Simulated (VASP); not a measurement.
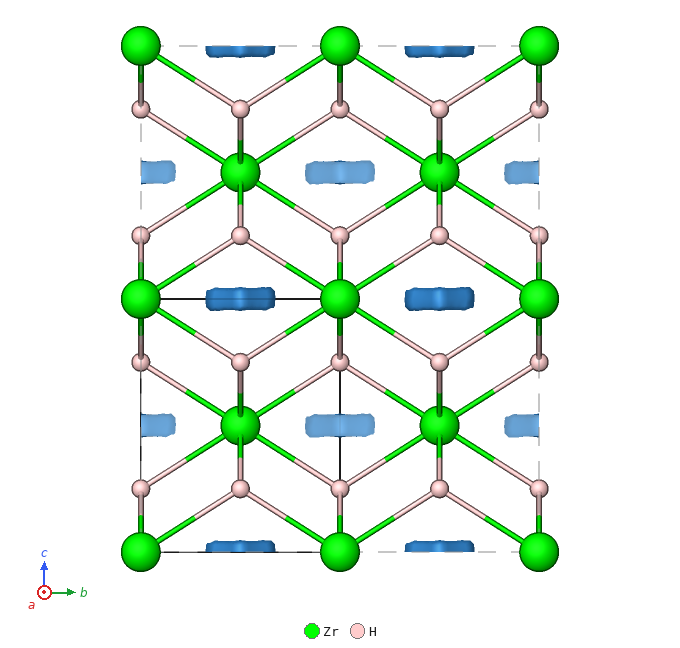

The blue surface encloses the points that the centre of a probe sphere of radius 0.30 Å can occupy in ZrH2 (I4/mmm), computed on a grid of about 0.15 Å (2×2×2 cells shown, view along the a axis; pale faces close the region where the box cuts it).

The atoms' radii are covalent radii (Cordero): Zr 1.75 Å, H 0.31 Å.

Origin of the cell: an entry of the Crystallography Open Database, as set up for an electronic-structure calculation.

```
Zr H
1.0
     3.50600    0.00000    0.00000
     0.00000    3.50600    0.00000
     0.00000    0.00000    4.45500
Zr H
2 4
Direct
  0.00000 0.00000 0.00000
  0.50000 0.50000 0.50000
  0.50000 0.00000 0.25000
  0.00000 0.50000 0.25000
  0.00000 0.50000 0.75000
  0.50000 0.00000 0.75000
```

Question: Do these regions connect?

Answer: They are isolated pockets that do not connect across cells.

Question: What share of the cell can the probe's centre reach?

Answer: About 1.3 % of the volume (0.7 Å³ of 54.8 Å³).

Question: Give the largest included and the largest free sphere.

Answer: The largest sphere that fits anywhere has a diameter of 1.01 Å; the largest that can travel through the crystal, about 0.3 Å.

Question: How does the connectivity change as the probe shrinks?

Answer: Below a radius of about 0.13 Å the space forms a two-dimensional network in layers parallel to (001). Below a radius of about 0.11 Å the space forms a three-dimensional network. These are grid estimates, good to about 0.05 Å.

The PBE single point behind this (3 atoms in its input) took 51 s (wall time) on one MPI rank of Intel Xeon Platinum 8488C (Sapphire Rapids). The command was `mpirun -np 1 vasp_std > vasp.out`. The host was shared with other jobs, which can slow a run.
